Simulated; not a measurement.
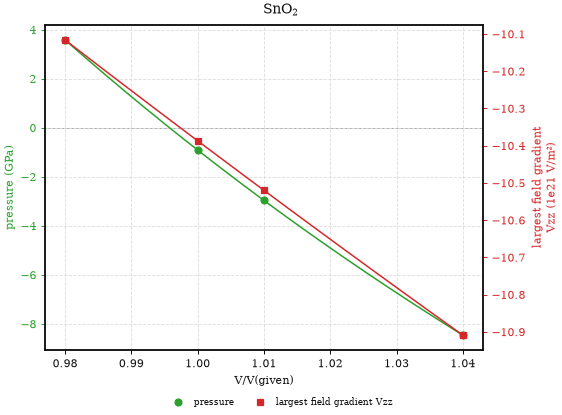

The plot gives the computed pressure and largest field gradient Vzz against V/V(given) for SnO₂, space group P4_2/mnm (No. 136).

Cell as given: a = 4.737 Å, b = 4.737 Å, c = 3.186 Å, α = 90.00°, β = 90.00°, γ = 90.00°; 6 atoms.

Method: periodic Kohn-Sham DFT of a crystal at fixed atoms, scaled to the stated factor times the given cell; pressure positive in compression. Level: LDA.

| setting | value |
| --- | --- |
| method | all-electron PAW |
| relativity | scalar |
| k mesh | 4×4×6 |
| occupations | Fermi–Dirac |
| smearing width | 0.03 eV |
| nucleus | Gaussian |

V(given) is 11.92 Å³/atom.

Give the values behind the plot as a table.

```json
{"V/V(given)": "0.98", "pressure (GPa)": "3.6", "largest field gradient Vzz (1e21 V/m²)": "-10.116"}
{"V/V(given)": "1.00", "pressure (GPa)": "-0.9", "largest field gradient Vzz (1e21 V/m²)": "-10.387"}
{"V/V(given)": "1.01", "pressure (GPa)": "-3.0", "largest field gradient Vzz (1e21 V/m²)": "-10.520"}
{"V/V(given)": "1.04", "pressure (GPa)": "-8.5", "largest field gradient Vzz (1e21 V/m²)": "-10.909"}
```

Limits of the calculation: field gradient without spin-orbit coupling on heavy atoms; the atomic fractions, and in a volume scan the shape, are frozen while scaling, which makes layered, chain and framework solids too stiff.

Time and hardware: 4 timed runs behind this (inputs of 6 atoms) needed 9.3 to 30 s of wall time each, on 2 threads of Arm Neoverse V1. Launch command: `dft run input.yaml --threads 2 --pin off --max-ram 8192MiB --backend cpu --events-out ev --progress --plain --runs-dir out`. The hosts were shared, so the times are rough. The program was a development build.
